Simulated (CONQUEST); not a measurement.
**A series of single points on LiH**

System: LiH (Fm-3m, 4 atoms in the cell).
Method: Kohn-Sham DFT of a periodic cell, PBE, PseudoDojo NC PBE, no spin polarisation (CONQUEST 1.3).

The 7 runs differ only in the geometry, by an even scaling of the cell at fixed fractional positions. The structure derives from an entry of the Crystallography Open Database.

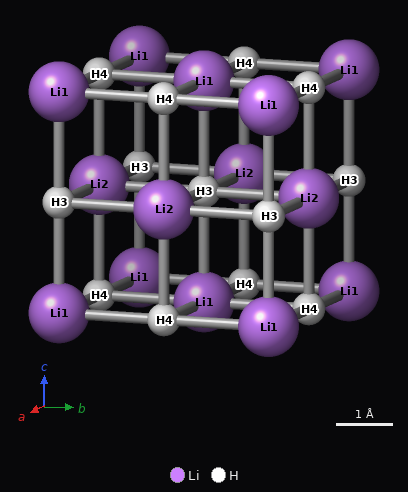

Figure 1. The structure of run 4 (ball-and-stick view of the cell 2 times as large as that of the calculation, set on its symmetry axes, seen slightly off an axis; atoms are numbered from 1 in the order of the input).

## Input of run 4
```
IO.Title LiH
IO.Coordinates coords.dat
IO.FractionalAtomicCoords T
IO.Iprint 2
IO.Iprint_init 1
General.NumberOfSpecies 2
General.PseudopotentialType hamann
AtomMove.TypeOfRun static
AtomMove.FullStress T
Grid.PointsAlongX 32
Grid.PointsAlongY 32
Grid.PointsAlongZ 40
DM.SolutionMethod diagon
Diag.MPMesh T
Diag.GammaCentred T
Diag.MPMeshX 9
Diag.MPMeshY 9
Diag.MPMeshZ 7
Diag.kT 0.00183747
minE.SCTolerance 1e-6
SC.MaxIters 100
IO.AtomChargeOutput T
%block ChemicalSpeciesLabel
1 6.940 Li
2 1.010 H
%endblock
```

Command:
```bash
Conquest
```

Lattice vectors (Å) and fractional positions of run 4:
```
   2.880399    0.000000    0.000000
   0.000000    2.880399    0.000000
   0.000000    0.000000    4.073500
Li  0.000000  0.000000  0.000000
Li  0.500000  0.500000  0.500000
H   0.000000  0.000000  0.500000
H   0.500000  0.500000  0.000000
```

Run 2 has the same physical settings and fractional positions; its lattice vectors (Å) are:
```
   2.841470    0.000000    0.000000
   0.000000    2.841470    0.000000
   0.000000    0.000000    4.018446
```

## Results, with one run withheld

| run | volume per atom (Å³) | free energy per atom, from the lowest run given (meV) | pressure (GPa) | gap on the mesh (eV) |
| --- | --- | --- | --- | --- |
| 1 | 7.942 | 0.29 | 0.94 | 2.99 |
| 2 | 8.111 | ? | ? | ? |
| 3 | 8.280 | 0.00 | −0.56 | 3.02 |
| 4 | 8.449 | 0.92 | −1.18 | 3.03 |
| 5 | 8.618 | 2.51 | −1.85 | 3.05 |
| 6 | 8.787 | 4.73 | −2.36 | 3.06 |
| 7 | 8.956 | 7.48 | −2.83 | 3.07 |

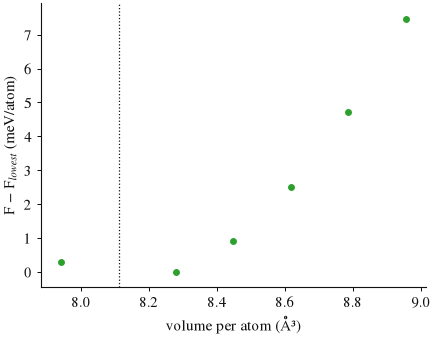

Figure 2. Free energy per atom of the runs given; the dotted line marks run 2.

What should run 2 give?

A cubic polynomial in V^(−2/3) (the Birch–Murnaghan form), fitted to the 6 runs given, misses them by at most 0.01 meV per atom. With x = V^(−2/3) − 0.24020 Å⁻², it reads F = 1.293 − 453.59 x + 34036 x² − 1.0141e+05 x³ (meV per atom). At run 2 it gives −0.24 meV per atom, and the run itself gives −0.26. The slope of the fit gives a pressure −dF/dV of 0.13 GPa there, and the run prints 0.11 GPa. The fit has its minimum at 8.143 Å³ per atom, where V d²F/dV² gives 34.1 GPa: the bulk modulus at this level, since symmetry fixes the shape and the positions. The gap on the mesh goes, without turning, from 2.99 eV in run 1 to 3.07 eV in run 7; run 2 has 3.00 eV. These are gaps of this functional on this mesh, which can miss the band edges; they aren't the measured gap.

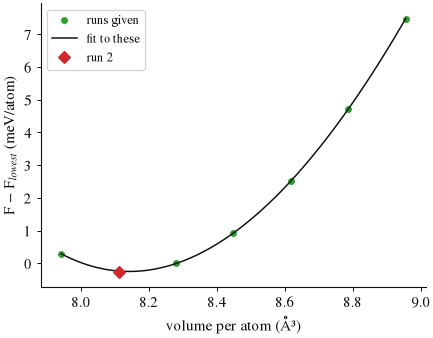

Figure 3. The fit and the withheld run.

## Some lines of the output (run 2)
```
[...]
      Using Fermi-Dirac smearing
          DFT Total Energy                 :       -15.619273317486538 Ha
          DFT Total Energy                 :       -15.625230034433581 Ha
          DFT Total Energy                 :       -15.625928886158114 Ha
          DFT Total Energy                 :       -15.625930078962565 Ha
          DFT Total Energy                 :       -15.625930059474520 Ha
          DFT Total Energy                 :       -15.625930097021278 Ha
      |* DFT total energy        =       -15.625930097021278 Ha
    force: Average pressure:      0.11205588 GPa
```

Notes: With a small basis of atomic orbitals these values can differ much from converged plane-wave results.

Time and hardware: 7 timed runs behind this (PBE equation of state) took 36 to 44 s of wall time each (median 42 s), on one thread of Intel Xeon 6975P-C (Granite Rapids). The hosts were shared with other jobs, which can slow a run.
